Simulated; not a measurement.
# What a change does: band-structure calculation on GaAs

System: GaAs (F-43m, 2 atoms in the cell).
Method of the first run: DFT, HSE06 with spin-orbit coupling, plane waves, PAW.

The structure derives from an entry of the Crystallography Open Database. The geometry comes from this level: r2SCAN. Text and figures count atoms from 1; the logs count them from 0 in places.

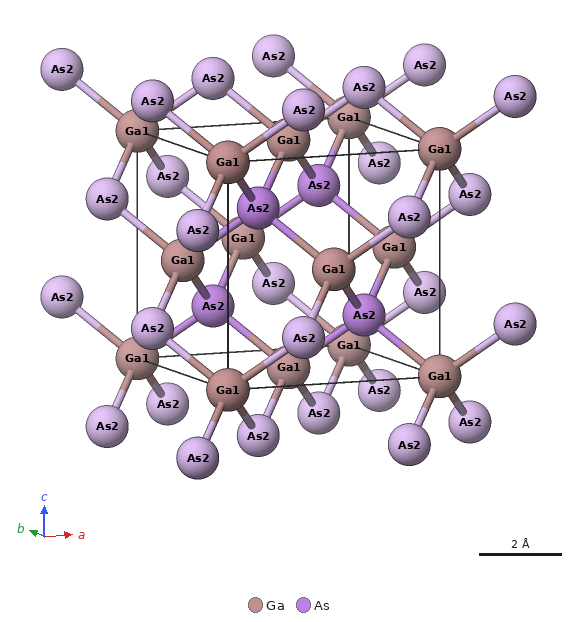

The structure as given in the input (ball-and-stick view of the cell 4 times as large as that of the calculation, set on its symmetry axes, seen slightly off an axis; neighbours outside the cell are drawn fainter; atoms are numbered from 1 in the order of the input).

**Input, the first run**
```yaml
crystal:
  lattice:
    - [0.0, 2.8330831656, 2.8330831656]
    - [2.8330831656, 0.0, 2.8330831656]
    - [2.8330831656, 2.8330831656, 0.0]
  atoms:
    - { symbol: Ga, position: [0.0, 0.0, 0.0] }
    - { symbol: As, position: [0.25, 0.25, 0.25] }
kpoints:
  mp_grid: { grid: [4, 4, 4] }
  band_path:
    path:
      - [0.0, 0.0, 0.0]
      - [-0.5, -0.5, 0.0]
      - [-0.375, -0.375, 0.25]
      - [-0.375, 0.0, 0.375]
      - [0.0, 0.0, 0.5]
      - [-0.5, -0.25, 0.25]
    npoints: 1
hamiltonian:
  xc: hse06
scf:
  occupations: { method: fermi_dirac, width: 0.02 }
  n_extra_bands: 8
magnetization:
  noncollinear: true
  spin_orbit: true
output:
  eigenvalues: true
```

Command:
```bash
dft run input.yaml --threads 2 --pin off --max-ram 4608MiB --backend cpu --events-out ev --progress --plain --runs-dir out
```

Hardware: 2 threads of Intel Xeon @ 2.50GHz (Skylake/Cascade Lake), 128 GiB of memory available, shared host.

**Output, shortened to warnings, some set-up lines, iterations and results (the first run)**
```
Basis set: ecut = 420 eV, 893 PW (Γ)
Symmetry: 24 space group operations + 24 with time reversal
k-points: 8 of 64 (time reversal used)
Initial density: superposition of atomic densities (chi_scale 0.1, normalization cell, long waves kept (reshape's long-wave potential 0.00 eV rms))
[...]
SCF iter   1: F=—  HF=-8639.818991 eV  |F-HF|=—  |Δ(HF+E_count)|=         —  Δρ=3.82e-2  dr2=4.03e-1  dr2_m=0.00e0 (ungated)  ethr=1.00e-1  |M|=0.00e0 ∫|m|=0.00e0 μB  …
SCF iter   2: F=—  HF=-8639.905483 eV  |F-HF|=—  |Δ(HF+E_count)|=   8.65e-2  Δρ=2.74e-2  dr2=2.21e-1  dr2_m=0.00e0 (ungated)  ethr=1.44e-3  |M|=0.00e0 ∫|m|=0.00e0 μB  …
SCF iter   3: F=—  HF=-8639.881901 eV  |F-HF|=—  |Δ(HF+E_count)|=   2.36e-2  Δρ=6.57e-3  dr2=1.50e-2  dr2_m=0.00e0 (ungated)  ethr=5.26e-5  |M|=0.00e0 ∫|m|=0.00e0 μB  …
SCF iter   4: F=—  HF=-8639.876037 eV  |F-HF|=—  |Δ(HF+E_count)|=   5.86e-3  Δρ=2.62e-3  dr2=2.80e-3  dr2_m=0.00e0 (ungated)  ethr=5.26e-5  |M|=0.00e0 ∫|m|=0.00e0 μB  …
SCF iter   5: F=—  HF=-8639.875600 eV  |F-HF|=—  |Δ(HF+E_count)|=   4.37e-4  Δρ=8.72e-4  dr2=1.82e-4  dr2_m=0.00e0 (ungated)  ethr=9.99e-6  |M|=0.00e0 ∫|m|=0.00e0 μB  …
[... 11 lines ...]
SCF iter   1: F=—  HF=-8640.105660 eV  |F-HF|=—  |Δ(HF+E_count)|=         —  Δρ=5.92e-5  dr2=1.10e-6  dr2_m=0.00e0 (ungated)  ethr=1.48e-6  |M|=0.00e0 ∫|m|=0.00e0 μB  …
SCF iter   2: F=—  HF=-8640.105664 eV  |F-HF|=—  |Δ(HF+E_count)|=   3.80e-6  Δρ=3.94e-5  dr2=4.86e-7  dr2_m=0.00e0 (ungated)  ethr=2.76e-9  |M|=0.00e0 ∫|m|=0.00e0 μB  …
SCF iter   3: F=—  HF=-8640.105664 eV  |F-HF|=—  |Δ(HF+E_count)|=   1.41e-7  Δρ=2.56e-5  dr2=1.93e-7  dr2_m=0.00e0 (ungated)  ethr=1.46e-9  |M|=0.00e0 ∫|m|=0.00e0 μB  …
SCF iter   4: F=-8640.105664 eV  HF=-8640.105664 eV  |F-HF|=1.86e-9  |Δ(HF+E_count)|=   2.17e-9  Δρ=4.08e-6  dr2=1.42e-8  dr2_m=0.00e0 (ungated)  ethr=9.12e-12  |M|=0.00e0 …
SCF 3 converged in 4 iterations: F = -8640.105664 eV  dr2 = 1.42e-8
hybrid outer 2: dexx = +1.816e-6 eV, tail = 7.11e-8 eV, Δε = 3.07e-3 eV (about 1.38e-4 eV left of the loop's levels)
NSCF: frozen V_eff on 6 k-points
hybrid SCF converged: 2 outer / 11 inner (+7 warm-up), last move |dexx| = 1.82e-6 eV, tail = 7.11e-8 eV
Magnetization: |M| = 0.0000 μB,  M = (+0.0000, +0.0000, +0.0000) μB
Absolute magnetization: 0.0000 μB (∫|m|)
  site 0: m = (+0.0000, +0.0000, +0.0000) μB, |m| = 0.0000 μB  (R = 1.01 Å)
  site 1: m = (+0.0000, +0.0000, +0.0000) μB, |m| = 0.0000 μB  (R = 1.01 Å)
Free energy (F): -8640.105664 eV
Frozen-core exchange: fock
Harris-Foulkes:  -8640.105664 eV  (|F-HF|=1.86e-9)
Internal energy: -8640.105664 eV  (E = F + TS)
E sigma→0 (E₀):  -8640.105664 eV
Fermi energy:    8.476644 eV
--- Per-component energies (eV) ---
  E_band       = -388.423279
  E_kinetic    = 217.962196
  E_local      = -3930.950936  (includes V_loc(G=0)·N_el)
  E_nonlocal   = -243.902296
  E_hartree    = 1984.785732
  E_xc         = -119.249737
  E_vxc        = -109.846465  (∫ρ·V_xc dr)
  E_exx        = -109.369740  (= α·E_x^exact, valence–valence)
  E_paw        = -3745.944006  (= ΣΔE_a)
  E_vpaw       = -72.514601  (= ΣTr[D̂ρ^β])
  E_aug_tail   = -0.000132  (compensation charges beyond the density's cutoff)
  E_ewald      = -2692.790221
  E_core_change = -0.646524  (= ΣΔE_core)
  E_smearing   = -0.000000  (= −TS)
  E_closure    = -0.000000  (closes the sum)
  Σ components = -8640.105664   (vs F -8640.105664, Δ=1.82e-12)
```

The input of the second run differs as follows (lines with − go, lines with + come):
```diff
-  mp_grid: { grid: [4, 4, 4] }
+  mp_grid: { grid: [8, 8, 8] }
-  xc: hse06
+  xc: pbe
+  forces: true
+  stress: true
```

What does this change do to the results?

The total energies belong to different methods, so their difference says nothing on which is more stable or more accurate. The gap on the mesh goes from 1.30 to 0.36 eV. The functional changes from HSE06 to PBE. The SCF takes 7 iterations against 18. The irreducible k-points go from 8 to 29. On the same kind of shared host the second run took about 0.044 times as long.

**Output, shortened to warnings, some set-up lines, iterations and results (the second run)**
```
Basis set: ecut = 420 eV, 893 PW (Γ), exchange–correlation on 54×54×54 points (8 copies of the dense FFT grid, shifted against one another)
Symmetry: 24 space group operations + 24 with time reversal
k-points: 29 of 512 (time reversal used)
Initial density: superposition of atomic densities (chi_scale 0.1, normalization cell, long waves kept (reshape's long-wave potential 0.00 eV rms))
[...]
SCF iter   1: F=—  HF=-8640.117796 eV  |F-HF|=—  |Δ(HF+E_count)|=         —  Δρ=3.84e-2  dr2=4.17e-1  dr2_m=0.00e0 (ungated)  ethr=3.10e-3  |M|=0.00e0 ∫|m|=0.00e0 μB  …
SCF iter   2: F=—  HF=-8640.073476 eV  |F-HF|=—  |Δ(HF+E_count)|=   4.43e-2  Δρ=2.51e-2  dr2=1.80e-1  dr2_m=0.00e0 (ungated)  ethr=1.49e-3  |M|=0.00e0 ∫|m|=0.00e0 μB  …
SCF iter   3: F=—  HF=-8640.052743 eV  |F-HF|=—  |Δ(HF+E_count)|=   2.07e-2  Δρ=5.30e-3  dr2=6.86e-3  dr2_m=0.00e0 (ungated)  ethr=6.44e-4  |M|=0.00e0 ∫|m|=0.00e0 μB  …
SCF iter   4: F=—  HF=-8640.047336 eV  |F-HF|=—  |Δ(HF+E_count)|=   5.41e-3  Δρ=1.09e-3  dr2=1.95e-4  dr2_m=0.00e0 (ungated)  ethr=2.45e-5  |M|=0.00e0 ∫|m|=0.00e0 μB  …
SCF iter   5: F=—  HF=-8640.047411 eV  |F-HF|=—  |Δ(HF+E_count)|=   7.51e-5  Δρ=2.77e-4  dr2=2.23e-5  dr2_m=0.00e0 (ungated)  ethr=6.97e-7  |M|=0.00e0 ∫|m|=0.00e0 μB  …
SCF iter   6: F=—  HF=-8640.047414 eV  |F-HF|=—  |Δ(HF+E_count)|=   2.53e-6  Δρ=8.63e-5  dr2=2.40e-6  dr2_m=0.00e0 (ungated)  ethr=7.95e-8  |M|=0.00e0 ∫|m|=0.00e0 μB  …
SCF iter   7: F=-8640.047414 eV  HF=-8640.047414 eV  |F-HF|=6.30e-8  |Δ(HF+E_count)|=   2.63e-7  Δρ=1.69e-5  dr2=8.68e-8  dr2_m=0.00e0 (ungated)  ethr=3.57e-10  |M|=0.00e0 …
SCF 1 converged in 7 iterations: F = -8640.047414 eV  dr2 = 8.68e-8
NSCF: frozen V_eff on 6 k-points
SCF converged after 7 iterations
Magnetization: |M| = 0.0000 μB,  M = (+0.0000, +0.0000, +0.0000) μB
Absolute magnetization: 0.0000 μB (∫|m|)
  site 0: m = (+0.0000, +0.0000, +0.0000) μB, |m| = 0.0000 μB  (R = 1.01 Å)
  site 1: m = (+0.0000, +0.0000, +0.0000) μB, |m| = 0.0000 μB  (R = 1.01 Å)
Free energy (F): -8640.047414 eV
Harris-Foulkes:  -8640.047414 eV  (|F-HF|=6.30e-8)
Internal energy: -8640.047414 eV  (E = F + TS)
E sigma→0 (E₀):  -8640.047414 eV
Entropy (-TS):   -0.000000 eV (-0.000 meV/atom)
Fermi energy:    8.389643 eV
--- Per-component energies (eV) ---
  E_band       = -314.025935
  E_kinetic    = 219.356759
  E_local      = -3925.189143  (includes V_loc(G=0)·N_el)
  E_nonlocal   = -245.347014
  E_hartree    = 1977.302665
  E_xc         = -148.422201
  E_vxc        = -137.418896  (∫ρ·V_xc dr)
  E_paw        = -3824.958130  (= ΣΔE_a)
  E_vpaw       = -180.026623  (= ΣTr[D̂ρ^β])
  E_aug_tail   = -0.000129  (compensation charges beyond the density's cutoff)
  E_ewald      = -2692.790221
  E_smearing   = -0.000000  (= −TS)
  E_closure    = -0.000000  (closes the sum)
  Σ components = -8640.047414   (vs F -8640.047414, Δ=0.00e0)
--- Forces (eV/Å), atoms counted from 1 ---
  atom   1  Ga     0.00000000    -0.00000000     0.00000000
  atom   2  As    -0.00000000    -0.00000000    -0.00000000
  max |Σ_I F_I| component: 1.91e-16 eV/Å
--- Stress (GPa, compression-positive) ---
        2.767773       0.000000       0.000000
        0.000000       2.767773       0.000000
       -0.000000       0.000000       2.767773
  P = ⅓ Tr σ = 2.7678 GPa (27.678 kbar)
```

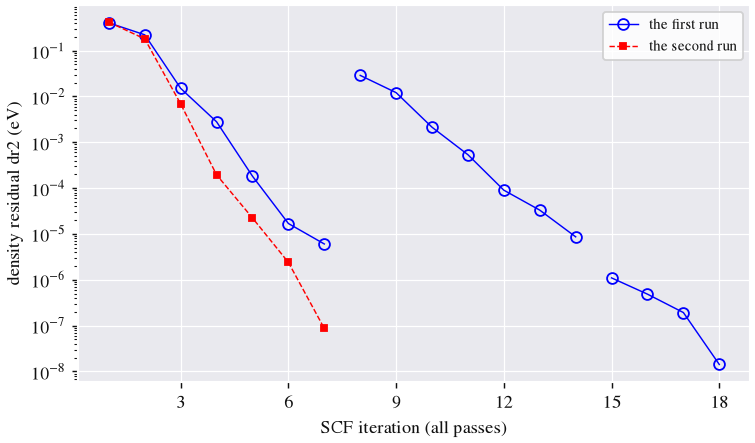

Convergence of the two runs: density residual dr2 against the SCF iteration. A break in a curve parts two SCF passes. The first run takes 18 iterations in all, and the second run takes 7.

**The two runs side by side**

| quantity | the first run | the second run |
| --- | --- | --- |
| outcome | converged | converged |
| free energy per atom (eV) | −4320.0528 | −4320.0237 |
| gap on the mesh (eV) | 1.30 | 0.36 |
| net moment of the cell (μB) | 0.00 | 0.00 |
| absolute moment of the cell (μB) | 0.00 | 0.00 |
| SCF iterations | 18 | 7 |
| irreducible k-points | 8 | 29 |
| plane waves at Γ | 893 | 893 |
| pressure (GPa) | – | 2.77 |
| largest force (eV/Å) | – | 0.000 |
| wall time (shared host) | 3.1 min | 8.1 s |
